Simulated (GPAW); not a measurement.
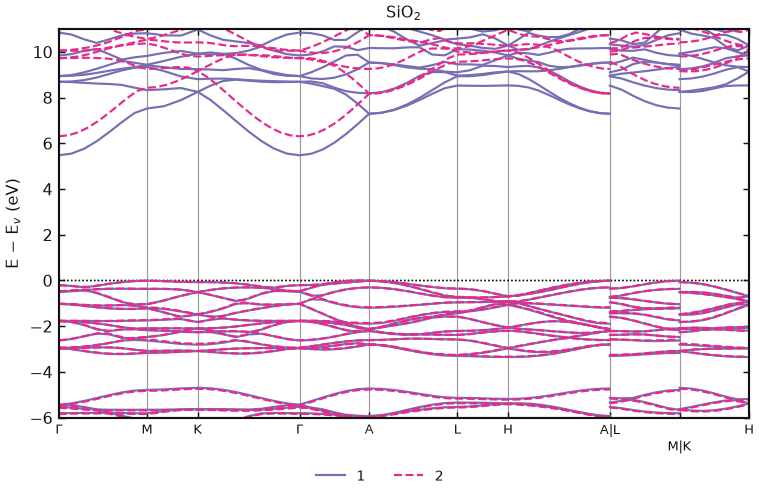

Band structures of SiO2, space group P6_222 (No. 180), 9 atoms in the cell (a = 5.061 Å, c = 5.541 Å (hexagonal axes)), by two methods on the same cell. Each is counted from its own valence-band top.

**Which curve is which? The methods: LDA, rSCAN.**

1 is LDA; 2 is rSCAN. LDA gives a gap of 5.48 eV along the path and rSCAN gives a gap of 6.31 eV along the path.

Settings. LDA: the program's PAW data sets (release 1.2.1) made for this functional, no spin polarisation, no spin-orbit coupling, 4×4×3 k mesh, 800 eV cutoff, Fermi-Dirac smearing of 0.05 eV (GPAW 26.7.0). rSCAN: GPAW PAW data sets (gpaw-data 1.2.1), no spin polarisation, no spin-orbit coupling, 4×4×3 k mesh, 800 eV cutoff, Fermi-Dirac smearing of 0.05 eV (GPAW).

Bands are joined in order of energy. The k mesh is coarse. LDA, GGA and most meta-GGA functionals understate gaps. The usual form of SiO2 is α-quartz. rSCAN: the PAW data sets were made with another functional.

Wall time of the runs with 9 atoms in the input: LDA band structure, 3.9 min on one thread of AMD EPYC 7R43 (Zen 3); rSCAN band structure, 25 min on one thread of Arm Neoverse V1. Each time covers all that its run computed. The hosts were shared with other jobs.
